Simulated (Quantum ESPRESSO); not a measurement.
# LaAs: 7 runs along one coordinate

System: LaAs (P4/mmm, 2 atoms in the cell).
Method: Kohn-Sham DFT of a periodic cell, PBE, SSSP 1.3 efficiency PBE, no spin polarisation (Quantum ESPRESSO 7.5).

The 7 runs differ only in the geometry, by an even scaling of the cell at fixed fractional positions. The structure derives from a Materials Project entry.

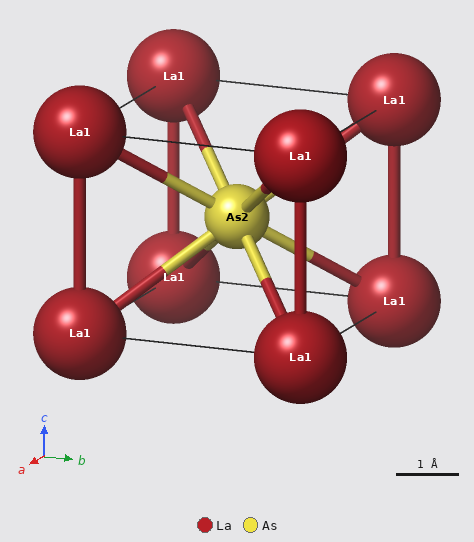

Figure 1. The structure of run 4 (ball-and-stick view of the cell of the calculation, seen slightly off an axis; atoms are numbered from 1 in the order of the input). An atom can appear more than once, as a periodic image.

### The input of run 4
```
&CONTROL
  calculation = 'scf'
  prefix = 'pwscf'
  outdir = './tmp'
  pseudo_dir = './pseudo'
  tprnfor = .true.
  tstress = .true.
  disk_io = 'low'
/
&SYSTEM
  ibrav = 0
  nat = 2
  ntyp = 2
  ecutwfc = 55
  ecutrho = 440
  nbnd = 14
  occupations = 'smearing'
  smearing = 'fd'
  degauss = 0.00367493
/
&ELECTRONS
  conv_thr = 4d-10
  electron_maxstep = 120
  mixing_beta = 0.5
/
ATOMIC_SPECIES
La   138.9055 La.paw.z_11.atompaw.wentzcovitch.v1.2.upf
As    74.9216 As.pbe-n-rrkjus_psl.0.2.UPF
CELL_PARAMETERS angstrom
   3.9011810000    0.0000000000    0.0000000000
   0.0000000000    3.9011810000    0.0000000000
   0.0000000000    0.0000000000    3.3887170000
ATOMIC_POSITIONS crystal
La     0.0000000000    0.0000000000    0.0000000000
As     0.5000000000    0.5000000000    0.5000000000
K_POINTS automatic
7 7 8 0 0 0
```

### File pp_density.in of run 4
```
&INPUTPP
  prefix = 'pwscf'
  outdir = './tmp'
  filplot = 'density.dat'
  plot_num = 0
/
&PLOT
  nfile = 1
  filepp(1) = 'density.dat'
  iflag = 3
  output_format = 6
  fileout = 'density.cube'
/
```

### File pp_potential.in of run 4
```
&INPUTPP
  prefix = 'pwscf'
  outdir = './tmp'
  filplot = 'potential.dat'
  plot_num = 11
/
&PLOT
  nfile = 1
  filepp(1) = 'potential.dat'
  iflag = 3
  output_format = 6
  fileout = 'potential.cube'
/
```

Command:
```bash
OMP_NUM_THREADS=1 pw.x -in pw.in > pw.out
OMP_NUM_THREADS=1 pp.x -in pp_density.in > pp_density.out
OMP_NUM_THREADS=1 pp.x -in pp_potential.in > pp_potential.out
```

Run 3 has the same physical settings and fractional positions; its lattice vectors (Å) are:
```
   3.874998    0.000000    0.000000
   0.000000    3.874998    0.000000
   0.000000    0.000000    3.365973
```

### Results, with one run withheld

```tsv
run	volume per atom (Å³)	free energy per atom, from the lowest run given (meV)	pressure (GPa)
1	24.240	23.93	4.98
2	24.755	10.75	3.23
3	25.271	?	?
4	25.787	0.00	0.21
5	26.303	1.44	−1.09
6	26.818	6.85	−2.26
7	27.334	15.83	−3.31
```

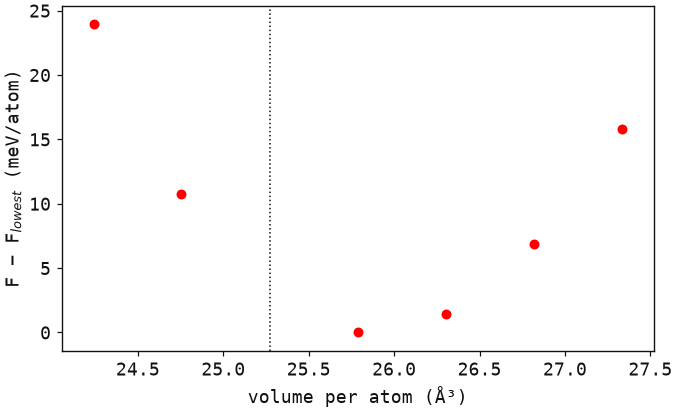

Figure 2. Free energy per atom of the runs given; the dotted line marks run 3.

What should run 3 give?

A cubic polynomial in V^(−2/3) (the Birch–Murnaghan form), fitted to the 6 runs given, misses them by at most 0.01 meV per atom. With x = V^(−2/3) − 0.11443 Å⁻², it reads F = −0.04618 + 180.1 x + 9.3422e+05 x² + 5.9428e+05 x³ (meV per atom). At run 3 it gives 2.94 meV per atom, and the run itself gives 2.95. The slope of the fit gives a pressure −dF/dV of 1.64 GPa there, and the run prints 1.64 GPa. The fit has its minimum at 25.867 Å³ per atom, where V d²F/dV² gives 67.2 GPa. Cell shape and fractional positions are held, so this is the stiffness under even scaling; the relaxed bulk modulus wasn't computed.

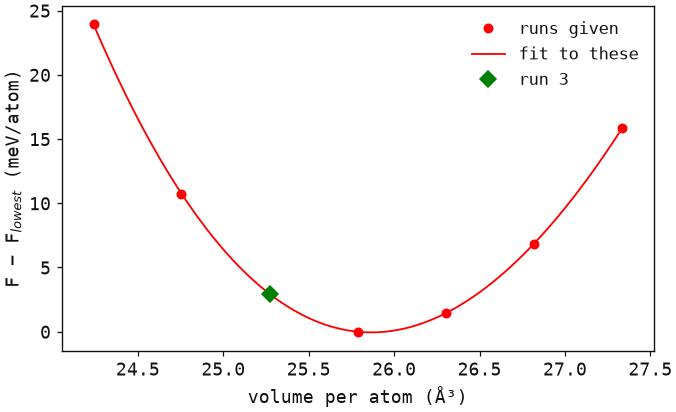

Figure 3. The fit and the withheld run.

### Some lines of the output (run 3)
```
[...]
     total energy              =    -476.59784935 Ry
     total energy              =    -476.60158726 Ry
     total energy              =    -476.60269215 Ry
     total energy              =    -476.60284995 Ry
     total energy              =    -476.60287592 Ry
     total energy              =    -476.60288067 Ry
     total energy              =    -476.60288161 Ry
     total energy              =    -476.60288176 Ry
     total energy              =    -476.60288181 Ry
     the Fermi energy is    11.5707 ev
!    total energy              =    -476.60288181 Ry
     The total energy is F=E-TS. E is the sum of the following terms:
     Computing stress (Cartesian axis) and pressure
          total   stress  (Ry/bohr**3)                   (kbar)     P=       16.40
```

Notes on the run: negative rho.

Timing: 7 timed runs behind this (PBE single point; inputs of 2 atoms) took 46 to 63 s of wall time each (median 52 s), on one thread of Intel Xeon Platinum 8488C (Sapphire Rapids). The hosts were shared with other jobs, which can slow a run.
